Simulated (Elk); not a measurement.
# Run report: TaN, field-gradient calculation (part 2 of 2)

Continued. System: TaN (Fm-3m, 2 atoms in the cell). Method: DFT, PBE, all-electron APW+lo, Dirac cores, scalar-relativistic bands, no spin polarisation (Elk 11.2.3 (patched build)); R·Gmax 8, 11×11×11 k-mesh. The structure derives from an entry of the Crystallography Open Database. The run did not end well. It belongs to a series of runs on one base structure; here: linear mixing, beta0 = 0.8.

Geometry of the input (Å; fractional positions):
```
0.0000  2.1790  2.1790
2.1790  0.0000  2.1790
2.1790  2.1790  0.0000
Ta 0.5000  0.5000  0.5000
N  0.0000  0.0000  0.0000
```

INFO.OUT, continued:
```
Density of states at Fermi energy :    70.93936240
 (states/Hartree/unit cell)

Estimated indirect band gap :   0.7024766502E-03
 from k-point 13 to k-point 54
Estimated direct band gap   :   0.1825023263E-01
 at k-point 13

Charges :
 core                        :    48.00000000
 valence                     :    32.00000000
 interstitial                :    3.023897411
 muffin-tins (core leakage)
  species : 1 (Ta)
   atom 1                    :    72.19105421     (  0.1614883452E-05)
  species : 2 (N)
   atom 1                    :    4.785048378     (  0.1635141650E-05)
 total in muffin-tins        :    76.97610259
 total calculated charge     :    79.99976990
 total charge                :    80.00000000
 error                       :   0.2301044215E-03

RMS change in Kohn-Sham potential (target) :    1.221189454     (  0.1000000000E-05)
Absolute change in total energy (target)   :    45.52518196     (  0.1000000000E-04)

[... loops left out ...]

┌──────────────────┐
│ Loop number : 59 │
└──────────────────┘

Energies :
 Fermi                       :      1.3070344911484
 sum of occupied eigenvalues :     -9964.7080020915
 electron kinetic            :      17577.787835526
 core electron kinetic       :      17349.239369433
 Coulomb                     :     -32623.417871715
 Coulomb potential           :     -27191.944061408
 nuclear-nuclear             :     -1564.6484966713
 electron-nuclear            :     -34963.633368528
 Hartree                     :      3904.8639934845
 Madelung                    :     -19027.445841010
 xc potential                :     -350.55177620923
 exchange                    :     -301.90005252541
 correlation                 :     -4.5205822860237
 electron entropic           :    -0.44980091598261E-04
 total energy                :     -15352.050715980

Density of states at Fermi energy :    56.92921942
 (states/Hartree/unit cell)

Estimated indirect band gap :   0.1218736170E-02
 from k-point 44 to k-point 14
Estimated direct band gap   :   0.4928402677E-02
 at k-point 14

Charges :
 core                        :    48.00000000
 valence                     :    32.00000000
 interstitial                :    4.788053206
 muffin-tins (core leakage)
  species : 1 (Ta)
   atom 1                    :    65.71230996     ( -0.3548998464E-06)
  species : 2 (N)
   atom 1                    :    9.499636831     (  0.8163154828E-06)
 total in muffin-tins        :    75.21194679
 total calculated charge     :    79.99813210
 total charge                :    80.00000000
 error                       :   0.1867903491E-02

RMS change in Kohn-Sham potential (target) :    6.391853294     (  0.1000000000E-05)
Absolute change in total energy (target)   :    334.0489417     (  0.1000000000E-04)

┌──────────────────┐
│ Loop number : 60 │
└──────────────────┘

Reached self-consistent loops maximum

Energies :
 Fermi                       :      1.2020147614304
 sum of occupied eigenvalues :     -10180.907959402
 electron kinetic            :      17363.356050383
 core electron kinetic       :      17018.401766177
 Coulomb                     :     -32846.650512780
 Coulomb potential           :     -27073.266068913
 nuclear-nuclear             :     -1564.6484966713
 electron-nuclear            :     -35524.008753500
 Hartree                     :      4242.0067373913
 Madelung                    :     -19310.017478324
 xc potential                :     -470.99794087157
 exchange                    :     -308.39433750393
 correlation                 :     -4.6190357997923
 electron entropic           :    -0.57636687153295E-04
 total energy                :     -15796.307893338

Density of states at Fermi energy :    75.60192356
 (states/Hartree/unit cell)

Estimated indirect band gap :   0.1171812724E-02
 from k-point 52 to k-point 56
Estimated direct band gap   :   0.1935560142E-01
 at k-point 36

Charges :
 core                        :    48.00000000
 valence                     :    32.00000000
 interstitial                :    3.469073189
 muffin-tins (core leakage)
  species : 1 (Ta)
   atom 1                    :    73.92028071     ( -0.3587090802E-06)
  species : 2 (N)
   atom 1                    :    2.610646106     (  0.3619086940E-05)
 total in muffin-tins        :    76.53092681
 total calculated charge     :    80.00031389
 total charge                :    80.00000000
 error                       :   0.3138946022E-03

┌──────────────────────────────┐
│ Self-consistent loop stopped │
└──────────────────────────────┘

Warning : forces by one radial function for each l from d on (see nxlo)

Warning : the occupied levels lie far from the species files' linearisation energy :   0.8895339490

Warning : more electrons lie deep than the shells out of the core hold :   16.0000       8.00000

Wrote STATE.OUT

Warning : forces can be off the total's slope at a low rgkmax or by a GGA

Forces :
 species :    1 (Ta)
  atom :    1
   Hellmann-Feynman          :     0.00000000   -0.00000000    0.00000000
   IBS                       :    -0.00000000    0.00000000   -0.00000000
   total force               :     0.00000000    0.00000000    0.00000000
   total magnitude           :     0.00000000
 species :    2 (N)
  atom :    1
   Hellmann-Feynman          :    -0.00000000   -0.00000000   -0.00000000
   IBS                       :     0.00000000    0.00000000    0.00000000
   total force               :    -0.00000000   -0.00000000   -0.00000000
   total magnitude           :     0.00000000
```

File EVALCORE.OUT:
```
Species :    1 (Ta), atom :    1
 n =  1, l =  0, k =  1 :   -2486.030202
 n =  2, l =  0, k =  1 :   -438.2331994
 n =  2, l =  1, k =  1 :   -419.3231892
 n =  2, l =  1, k =  2 :   -372.6692036
 n =  3, l =  0, k =  1 :   -111.1330139
 n =  3, l =  1, k =  1 :   -102.7750223
 n =  3, l =  1, k =  2 :   -92.67910973
 n =  3, l =  2, k =  2 :   -78.61408569
 n =  3, l =  2, k =  3 :   -76.41990443
 n =  4, l =  0, k =  1 :   -31.40132284
 n =  4, l =  1, k =  1 :   -27.89254266
 n =  4, l =  1, k =  2 :   -25.18886638
 n =  4, l =  2, k =  2 :   -19.41424626
 n =  4, l =  2, k =  3 :   -18.86764450

Species :    2 (N), atom :    1
 n =  1, l =  0, k =  1 :   -10.30883595
```

File EFG.OUT:
```
(electric field gradient tensor is in Cartesian coordinates)


Species :    1 (Ta), atom :    1

 EFG tensor :
 -0.1566734675E-15 -0.6478411165E-15 -0.4064754251E-15
 -0.6478411165E-15 -0.3906402473E-15  0.1023561848E-14
 -0.4064754251E-15  0.1023561848E-14  0.5473137148E-15
 trace :  -0.1272038210E-28
 eigenvalues :
 -0.1177011146E-14 -0.3235975739E-15  0.1500608720E-14


Species :    2 (N), atom :    1

 EFG tensor :
 -0.6145331008E-15  0.3283550707E-15  0.1370462453E-14
  0.3283550707E-15 -0.1070713726E-14  0.9649555087E-15
  0.1370462453E-14  0.9649555087E-15  0.1685246827E-14
 trace :   0.7888609052E-29
 eigenvalues :
 -0.1418661591E-14 -0.1185330343E-14  0.2603991934E-14
```

File MOSSBAUER.OUT:
```
Species :    1 (Ta), atom :    1

 approximate nuclear radius :   0.1005189763E-03
 number of mesh points to nuclear radius :    560
 Thomson radius :   0.3887348880E-02
 number of mesh points to Thomson radius :    863

 Contact density :
  at nuclear center         :    11085048.30
  at nuclear surface        :    1369595.052
  average in nuclear volume :    1529192.861
  at Thomson radius         :    253887.4881
  average in Thomson volume :    331273.6883


Species :    2 (N), atom :    1

 approximate nuclear radius :   0.4939692610E-04
 number of mesh points to nuclear radius :    191
 Thomson radius :   0.3727594816E-03
 number of mesh points to Thomson radius :    270

 Contact density :
  at nuclear center         :    256.4086381
  at nuclear surface        :    252.9936302
  average in nuclear volume :    253.2500553
  at Thomson radius         :    250.5043523
  average in Thomson volume :    251.0319336
```

File LINENGY.OUT:
```
Species : 1 (Ta), atom : 1
 APW functions :
  l = 0, energy derivative = 0 :   0.1500000000
  l = 1, energy derivative = 0 :   0.1500000000
  l = 2, energy derivative = 0 :   0.1500000000
  l = 3, energy derivative = 0 :   0.1500000000
  l = 4, energy derivative = 0 :   0.1500000000
  l = 5, energy derivative = 0 :   0.1500000000
  l = 6, energy derivative = 0 :   0.1500000000
  l = 7, energy derivative = 0 :   0.1500000000
  l = 8, energy derivative = 0 :   0.1500000000
  l = 9, energy derivative = 0 :   0.1500000000
  l = 10, energy derivative = 0 :   0.1500000000
 local-orbital functions :
  l.o. = 1, l = 0, energy derivative = 0 :   0.1500000000
  l.o. = 1, l = 0, energy derivative = 1 :   0.1500000000
  l.o. = 2, l = 1, energy derivative = 0 :   0.1500000000
  l.o. = 2, l = 1, energy derivative = 1 :   0.1500000000
  l.o. = 3, l = 2, energy derivative = 0 :   0.1500000000
  l.o. = 3, l = 2, energy derivative = 1 :   0.1500000000
  l.o. = 4, l = 3, energy derivative = 0 :   0.1500000000
  l.o. = 4, l = 3, energy derivative = 1 :   0.1500000000
  l.o. = 5, l = 3, energy derivative = 0 :   0.1500000000
  l.o. = 5, l = 3, energy derivative = 0 :  -0.7314075534
  l.o. = 6, l = 0, energy derivative = 0 :   0.1500000000
  l.o. = 6, l = 0, energy derivative = 0 :   -2.669000000
  l.o. = 7, l = 1, energy derivative = 0 :   0.1500000000
  l.o. = 7, l = 1, energy derivative = 0 :   0.2263638003
  l.o. = 8, l = 3, energy derivative = 0 :   0.1500000000
  l.o. = 8, l = 3, energy derivative = 1 :   0.1500000000
  l.o. = 8, l = 3, energy derivative = 2 :   0.1500000000

Species : 2 (N), atom : 1
 APW functions :
  l = 0, energy derivative = 0 :   0.1500000000
  l = 1, energy derivative = 0 :   0.1500000000
  l = 2, energy derivative = 0 :   0.1500000000
  l = 3, energy derivative = 0 :   0.1500000000
  l = 4, energy derivative = 0 :   0.1500000000
  l = 5, energy derivative = 0 :   0.1500000000
  l = 6, energy derivative = 0 :   0.1500000000
  l = 7, energy derivative = 0 :   0.1500000000
  l = 8, energy derivative = 0 :   0.1500000000
  l = 9, energy derivative = 0 :   0.1500000000
  l = 10, energy derivative = 0 :   0.1500000000
 local-orbital functions :
  l.o. = 1, l = 0, energy derivative = 0 :   0.1500000000
  l.o. = 1, l = 0, energy derivative = 1 :   0.1500000000
  l.o. = 2, l = 1, energy derivative = 0 :   0.1500000000
  l.o. = 2, l = 1, energy derivative = 1 :   0.1500000000
  l.o. = 3, l = 0, energy derivative = 0 :   0.1500000000
  l.o. = 3, l = 0, energy derivative = 0 :  -0.6770000000
  l.o. = 4, l = 1, energy derivative = 0 :   0.1500000000
  l.o. = 4, l = 1, energy derivative = 1 :   0.1500000000
  l.o. = 4, l = 1, energy derivative = 2 :   0.1500000000
```

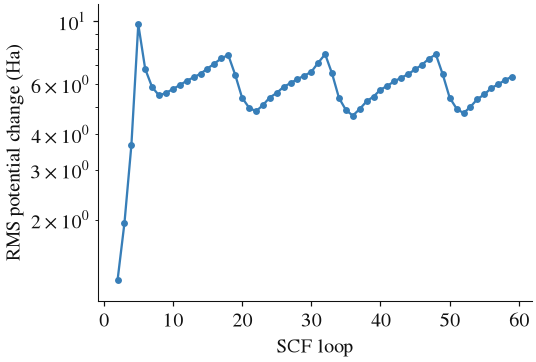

**Figure 1.** Convergence of the self-consistent field: RMS potential change against the SCF loop. The residual ends far above where it began (1 at the start, 6 at the end), so the iteration has run away.

What the run reported:

- outcome: not converged
- space group (tolerance 0.01 Å): Fm-3m (225)
- total energy: −15796.307893 hartree
- Fermi energy: 1.202015 hartree
- gap on the k-point mesh: none (states at the Fermi level)
- hardware: 1 CPU thread, shared host
- wall time: 2.8 min
- peak memory: 0.09 GiB

Diagnosis:

The run did not converge. Its last values aren't those of a finished run. The program warns: could not find 1 linearisation energies (in several loops); could not find 3 linearisation energies (in several loops); could not find 2 linearisation energies (in several loops).
